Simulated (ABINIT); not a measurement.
**SnS2: positron calculation (part 2 of 2)**

Continued. System: SnS2 (P-3m1, 3 atoms in the cell). Method: Kohn-Sham DFT of a periodic cell, PBE, JTH PAW PBE v2.0, no spin polarisation (ABINIT 10.8.3); cutoff 435.38 eV, 6×6×4 k-mesh, fermi-dirac of 0.05 eV. The structure derives from an entry of the Crystallography Open Database.

Output, continued:
```
--- !EnergyTerms
iteration_state     : {dtset: 1, }
comment             : Components of total free energy in Hartree
kinetic             :  2.07237276870681E+01
hartree             :  3.57434135270922E+01
xc                  : -1.42403573802569E+01
Ewald energy        : -5.87863436534531E+01
psp_core            :  1.84300265131769E+00
local_psp           : -9.55224617144102E+01
PAW spherical_terms :  1.98413313375691E+01
internal            : -9.03976875450732E+01
'-kT*entropy'       : -2.21679691601369E-09
total_energy        : -9.03976875472899E+01
total_energy_eV     : -2.45984639159281E+03
...

--- !EnergyTermsDC
iteration_state     : {dtset: 1, }
comment             : '"Double-counting" decomposition of free energy'
band_energy         : -6.23659439091724E+00
Ewald energy        : -5.87863436534531E+01
psp_core            :  1.84300265131769E+00
xc_dc               : -3.78541268319775E+01
PAW spherical_terms :  1.06363728420952E+01
internal            : -9.03976893829350E+01
'-kT*entropy'       : -2.21679691601369E-09
total_energy_dc     : -9.03976893851518E+01
total_energy_dc_eV  : -2.45984644160358E+03
...

--- !EnergyTermsWithPAWCore
iteration_state     : {dtset: 1, }
comment             : 'Components of total free energy, including PAW core contributions'
Total energy        : -6.97576776388082E+03
Total energy DC     : -6.97576776571868E+03
Total energy (eV)   : -1.89820310985224E+05
Total energy DC (eV): -1.89820311035235E+05
...

 Cartesian components of stress tensor (hartree/bohr^3)
  sigma(1 1)= -1.43472353E-04  sigma(3 2)=  0.00000000E+00
  sigma(2 2)= -1.43472353E-04  sigma(3 1)=  0.00000000E+00
  sigma(3 3)= -1.24216930E-04  sigma(2 1)=  0.00000000E+00

-Cartesian components of stress tensor (GPa)         [Pressure=  4.0323E+00 GPa]
- sigma(1 1)= -4.22110235E+00  sigma(3 2)=  0.00000000E+00
- sigma(2 2)= -4.22110236E+00  sigma(3 1)=  0.00000000E+00
- sigma(3 3)= -3.65458825E+00  sigma(2 1)=  0.00000000E+00

================================================================================
== DATASET  2 ==================================================================

--- !DatasetInfo
iteration_state: {dtset: 2, }
dimensions: {natom: 3, nkpt: 1, mband: 1, nsppol: 1, nspinor: 1, nspden: 1, mpw: 694, }
cutoff_energies: {ecut:  16.0, pawecutdg:  32.0, }
electrons: {nelect:   1.00000000E+00, charge:   0.00000000E+00, occopt:   2.00000000E+00, tsmear:   1.00000000E-02, }
meta: {optdriver: 0, ionmov: 0, optcell: 0, iscf: 17, paral_kgb: 0, }
...

 mkfilename : getden/=0, take file _DEN from output of DATASET   1.

 Exchange-correlation functional for the present dataset will be:
  GGA: Perdew-Burke-Ernzerhof functional - ixc=11
  J.P.Perdew, K.Burke, M.Ernzerhof, PRL 77, 3865 (1996)

 Real(R)+Recip(G) space primitive vectors, cartesian coordinates (Bohr,Bohr^-1):
 R(1)=  6.8767134  0.0000000  0.0000000  G(1)=  0.1454183  0.0839573  0.0000000
 R(2)= -3.4383567  5.9554085  0.0000000  G(2)=  0.0000000  0.1679146  0.0000000
 R(3)=  0.0000000  0.0000000 11.0889129  G(3)=  0.0000000  0.0000000  0.0901802
 Unit cell volume ucvol=  4.5413131E+02 bohr^3
 Angles (23,13,12)=  9.00000000E+01  9.00000000E+01  1.20000000E+02 degrees

 Coarse grid specifications (used for wave-functions):

 getcut: wavevector=  0.0000  0.0000  0.0000  ngfft=  27  27  40
         ecut(hartree)=     16.000   => boxcut(ratio)=   2.00330

 Fine grid specifications (used for densities):

 getcut: wavevector=  0.0000  0.0000  0.0000  ngfft=  36  36  60
         ecut(hartree)=     32.000   => boxcut(ratio)=   2.05580

--- Pseudopotential description ------------------------------------------------
- pspini: atom type   1  psp file is ./Sn.GGA_PBE-JTH.xml
 Pseudopotential format is: paw10
 basis_size (lnmax)=  6 (lmn_size= 18), orbitals=   0   0   1   1   2   2
 Spheres core radius: rc_sph= 2.51086398
 Shapefunction is BESSEL type: shapef(r,l)=aa(1,l)*jl(q(1,l)*r)+aa(2,l)*jl(q(2,l)*r)
 Radius for shape functions =  1.40702157
 Compensation charge density is not taken into account in XC energy/potential

- pspini: atom type   2  psp file is ./S.GGA_PBE-JTH.xml
 Pseudopotential format is: paw10
 basis_size (lnmax)=  4 (lmn_size=  8), orbitals=   0   0   1   1
 Spheres core radius: rc_sph= 1.90380259
 Shapefunction is SIN type: shapef(r)=[sin(pi*r/rshp)/(pi*r/rshp)]**2
 Radius for shape functions =  1.40128485
 Compensation charge density is not taken into account in XC energy/potential

--------------------------------------------------------------------------------

================================================================================

--- !BeginCycle
iteration_state: {dtset: 2, }
solver: {iscf: 17, nstep: 80, nline: 4, wfoptalg: 10, }
tolerances: {toldfe: 1.00E-09, }
...

     iter   Etot(hartree)      deltaE(h)  residm     nres2
 ETOT  1  -90.233408714677    -9.023E+01 1.488E+00 1.656E-01
 ETOT  2  -90.717914909718    -4.845E-01 9.457E-01 1.200E-01
 ETOT  3  -90.873174145576    -1.553E-01 4.972E-01 1.169E-01
 ETOT  4  -90.906264854796    -3.309E-02 1.111E-01 2.397E-01
 ETOT  5  -90.910701376460    -4.437E-03 5.336E-02 3.161E-01
 ETOT  6  -90.911698810417    -9.974E-04 1.551E-03 1.752E-01
 ETOT  7  -90.911964217773    -2.654E-04 2.898E-03 4.225E-02
 ETOT  8  -90.912004081284    -3.986E-05 1.674E-04 9.807E-03
 ETOT  9  -90.912023251868    -1.917E-05 1.995E-04 1.129E-03
 ETOT 10  -90.912030448437    -7.197E-06 1.703E-05 4.231E-04
 ETOT 11  -90.912031443160    -9.947E-07 2.087E-05 4.503E-05
 ETOT 12  -90.912032063872    -6.207E-07 1.678E-06 1.698E-05
 ETOT 13  -90.912032252591    -1.887E-07 2.184E-06 3.477E-07
 ETOT 14  -90.912032320844    -6.825E-08 1.770E-07 1.390E-07
 ETOT 15  -90.912032343279    -2.243E-08 2.346E-07 1.281E-08
 ETOT 16  -90.912032350694    -7.415E-09 1.921E-08 3.414E-09
 ETOT 17  -90.912032353148    -2.455E-09 2.566E-08 2.744E-09
 ETOT 18  -90.912032353966    -8.176E-10 2.121E-09 5.472E-10
 ETOT 19  -90.912032354239    -2.727E-10 2.850E-09 1.582E-10

 At SCF step   19, etot is converged :
  for the second time, diff in etot=  2.727E-10 < toldfe=  1.000E-09

--- !ResultsGS
iteration_state: {dtset: 2, }
comment   : Summary of ground state results
lattice_vectors:
- [  6.8767134,   0.0000000,   0.0000000, ]
- [ -3.4383567,   5.9554085,   0.0000000, ]
- [  0.0000000,   0.0000000,  11.0889129, ]
lattice_lengths: [   6.87671,    6.87671,   11.08891, ]
lattice_angles: [ 90.000,  90.000, 120.000, ] # degrees, (23, 13, 12)
lattice_volume:   4.5413131E+02
convergence: {deltae: -2.727E-10, res2:  1.582E-10, residm:  2.850E-09, diffor:  0.000E+00, }
etotal    :  -9.09120324E+01
entropy   :   0.00000000E+00
fermie    :  -5.14342969E-01
cartesian_stress_tensor: null
pressure_GPa: null
xred      :
- [  0.0000E+00,   0.0000E+00,   0.0000E+00, Sn]
- [  6.6667E-01,   3.3333E-01,   7.5000E-01,  S]
- [  3.3333E-01,   6.6667E-01,   2.5000E-01,  S]
cartesian_forces: null
force_length_stats: {min: null, max: null, mean: null, }
...

 Integrated electronic density in atomic spheres:
 ------------------------------------------------
 Atom  Sphere_radius  Integrated_density
    1        2.51086          0.01013574
    2        1.90380          0.01353592
    3        1.90380          0.01353592

--------------------------------------------------------------------------------
 Results for electron-positron annihilation:

 # Zero-positron density limit of Arponen and Pajanne fitted by Sterne & Kaiser
   Ref.: P.A. Sterne and J.H. Kaiser, Phys. Rev. B 43, 13892 (1991)
 # Enhancement factor of Sterne & Kaiser
   Ref.: P.A. Sterne and J.H. Kaiser, Phys. Rev. B 43, 13892 (1991)

 Positron lifetime                         (ps)   =  2.44236805E+02
 Positron lifetime with IPM for core elec. (ps)   =  2.44944499E+02
 Annihilation rate                         (ns-1) =  4.09438701E+00
 Annihilation rate with IPM for core elec. (ns-1) =  4.08255749E+00

 Annihilation rate core/valence decomposition:
   Core    contribution to ann.rate          (ns-1) =  7.91426509E-02
   Valence contribution to ann.rate          (ns-1) =  4.01524435E+00
   Core    contribution to ann.rate with IPM (ns-1) =  6.37155278E-02
   Valence contribution to ann.rate with IPM (ns-1) =  4.01884196E+00

 Annihilation rate PAW decomposition:
   Plane-wave contribution to ann.rate          (ns-1) =  4.11068787E+00
   Plane-wave valence contribution to ann.rate  (ns-1) =  4.07425578E+00
   On-site core contribution to ann.rate        (ns-1) =  4.27105528E-02
   On-site valence contribution to ann.rate     (ns-1) = -5.90114210E-02
   Plane-wave contribution to ann.rate with IPM (ns-1) =  4.09860185E+00
   Plane-wave core contrb. to ann.rate with IPM (ns-1) =  1.82853514E-02

      (*) IPM=Independent particle Model

================================================================================

 ----iterations are completed or convergence reached----

 Mean square residual over all n,k,spin=   28.495E-10; max=  28.495E-10
 reduced coordinates (array xred) for    3 atoms
       0.000000000000      0.000000000000      0.000000000000
       0.666666666667      0.333333333333      0.750000000000
       0.333333333333      0.666666666667      0.250000000000
 rms dE/dt=  0.0000E+00; max dE/dt=  0.0000E+00; dE/dt below (all hartree)
    1       0.000000000000      0.000000000000      0.000000000000
    2       0.000000000000      0.000000000000      0.000000000000
    3       0.000000000000      0.000000000000      0.000000000000

 cartesian coordinates (angstrom) at end:
    1      0.00000000000000     0.00000000000000     0.00000000000000
    2      1.81950000000000     1.05048881480940     4.40100000000000
    3      0.00000000000000     2.10097762961880     1.46700000000000
 length scales=  6.876713372178  6.876713372178 11.088912906827 bohr
              =  3.639000000000  3.639000000000  5.868000000000 angstroms
 Fermi (or HOMO) energy (hartree) =  -0.51434   Average Vxc (hartree)=  -0.32758
 Eigenvalues (hartree) for nkpt=   1  k points:
 kpt#   1, nband=  1, wtk=  1.00000, kpt=  0.0000  0.0000  0.0000 (reduced coord)
  -0.51434

--- !EnergyTerms
iteration_state     : {dtset: 2, }
comment             : Components of total free energy in Hartree
kinetic             :  7.52201465327869E-02
local_psp           : -1.71654762645409E+00
PAW spherical_terms :  2.06216614986590E-02
positronic          : -1.62070581842265E+00
electronic          : -9.03976893851518E+01
electron_positron_interaction:  1.10636475413128E+00
total_energy        : -9.09120304494432E+01
total_energy_eV     : -2.47384237496618E+03
...

--- !EnergyTermsDC
iteration_state     : {dtset: 2, }
comment             : '"Double-counting" decomposition of free energy'
band_energy         : -5.14342969086573E-01
PAW spherical_terms :  0.00000000000000E+00
electron_positron_dc: -1.10636475413145E+00
positronic          : -1.62070772321802E+00
electronic          : -9.03976893851518E+01
electron_positron_interaction:  1.10636475413128E+00
total_energy_dc     : -9.09120323542385E+01
total_energy_dc_eV  : -2.47384242679831E+03
...

== END DATASET(S) ==============================================================
================================================================================

 -outvars: echo values of variables after computation  --------
            acell      6.8767133722E+00  6.8767133722E+00  1.1088912907E+01 Bohr
           etotal1    -9.0397689385E+01
           etotal2    -9.0912032354E+01
            fcart1    -1.5662396133E-28  2.7128065870E-28  2.8912057933E-19
                       2.2420775429E-44 -4.4841550858E-44 -4.7659025685E-03
                       1.5662396133E-28 -2.7128065870E-28  4.7659025685E-03
            fcart2     9.9999999999E+99  9.9999999999E+99  9.9999999999E+99
                       9.9999999999E+99  9.9999999999E+99  9.9999999999E+99
                       9.9999999999E+99  9.9999999999E+99  9.9999999999E+99
            rprim      1.0000000000E+00  0.0000000000E+00  0.0000000000E+00
                      -5.0000000000E-01  8.6602540380E-01  0.0000000000E+00
                       0.0000000000E+00  0.0000000000E+00  1.0000000000E+00
           strten1    -1.4347235283E-04 -1.4347235297E-04 -1.2421692972E-04
                       0.0000000000E+00  0.0000000000E+00  0.0000000000E+00
           strten2     9.9999999999E+99  9.9999999999E+99  9.9999999999E+99
                       9.9999999999E+99  9.9999999999E+99  9.9999999999E+99
           xangst      0.0000000000E+00  0.0000000000E+00  0.0000000000E+00
                       1.8195000000E+00  1.0504888148E+00  4.4010000000E+00
                       1.0167324292E-16  2.1009776296E+00  1.4670000000E+00
             xred      0.0000000000E+00  0.0000000000E+00  0.0000000000E+00
                       6.6666666667E-01  3.3333333333E-01  7.5000000000E-01
                       3.3333333333E-01  6.6666666667E-01  2.5000000000E-01
 Calculation completed.
```

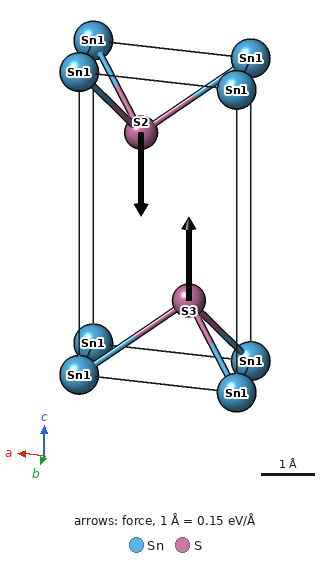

*Forces on the atoms as black arrows (ball-and-stick view of the cell of the calculation, seen at an oblique angle; atoms are numbered from 1 in the order of the input).*

The largest act on S2, S3 (0.25 eV/Å). The geometry is not a stationary point of this energy.

The run was set up as follows.

The input:
```
# Datasets
ndtset 2

# Pseudopotentials
pp_dirpath "./"
pseudos "Sn.GGA_PBE-JTH.xml, S.GGA_PBE-JTH.xml"

# Structure
acell 3.639 3.639 5.868 Angstrom
rprim
     1.0000000000     0.0000000000     0.0000000000
    -0.5000000000     0.8660254038     0.0000000000
     0.0000000000     0.0000000000     1.0000000000
ntypat 2
znucl 50 16
natom 3
typat 1 2 2
xred
            0.0            0.0            0.0
            2/3            1/3            3/4
            1/3            2/3            1/4

# Plane-wave basis
ecut 16.0
pawecutdg 32.0

# Exchange and correlation
ixc 11

# SCF cycle
nstep 80

# Output
iomode 3
prteig 0
prtebands 0
prtwf 0

# Dataset 1: electrons
kptopt1 1
ngkpt1 6 6 4
nshiftk1 1
shiftk1 0.0 0.0 0.0
nband1 17
occopt1 3
tsmear1 0.00183747
tolvrs1 1.0e-10
prtden1 1

# Dataset 2: positron in the electrons' density
positron2 1
ixcpositron2 11
getden2 1
kptopt2 0
nkpt2 1
kpt2 0.0 0.0 0.0
nband2 1
occopt2 2
occ2 1.0
posocc2 1.0
toldfe2 1.0e-9
optforces2 0
optstress2 0
prtden2 0
```

Run as:
```bash
abinit run.abi > log 2>&1
```

Results in brief:

```tsv
quantity	value
outcome	converged
space group (tolerance 0.01 Å)	P-3m1 (164)
electrons treated	26
free energy	−2459.8464 eV
positron lifetime (one of the program's estimates)	244.2 ps
Fermi energy	5.310 eV
gap on the k-point mesh	1.47 eV
pressure	4.03 GPa
largest force (length of the vector)	0.245 eV/Å
hardware	1 thread of Arm Neoverse V1, 24 GiB of memory available, shared host
```

Remarks:

Points of doubt noted for this run: cutoff too low for stress; PAW basis incomplete for positron.
